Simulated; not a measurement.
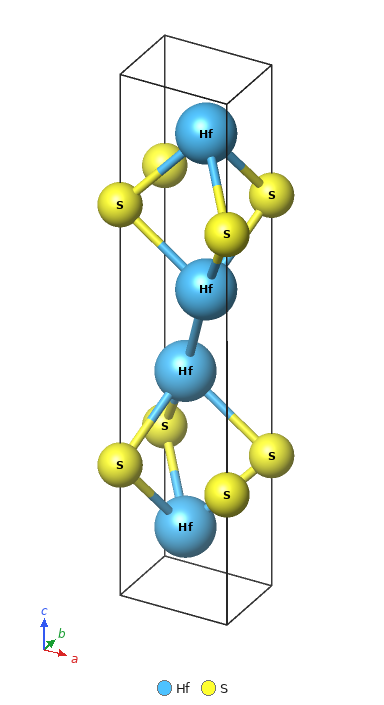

Shown here is a ball-and-stick view of the crystal, taken slightly off an axis. The lines enclose the conventional unit cell; boundary atoms appear with their images.

Cell parameters: a = 3.38 Å, b = 3.38 Å, c = 11.73 Å, α = 90.00°, β = 90.00°, γ = 120.00°.

Pairs joined by sticks: Hf–Hf up to 3.22 Å, Hf–S up to 3.31 Å (cut-off distances).

What is the formula unit?

Answer. Hf₂S. The cell holds 4 Hf, 2 S, counting shared atoms by their share.

Name the space group.

Answer. P6_3/mmc (No. 194), with Hf on 4f and S on 2b.

What is the topology of the bonding, in broad terms?

Answer. The bonds build a three-dimensional framework.

The cell started as a structure listed in the Materials Project. This is the structure after a relaxation with the program, DFT r2SCAN, scalar-relativistic, plane waves, PAW.

Run time: the r2SCAN cell relaxation behind this (6 atoms in its input) took 4.5 min on one thread of Intel Xeon 6975P-C (Granite Rapids), with a peak memory of 0.76 GiB. The host was shared, and the program was a development build.
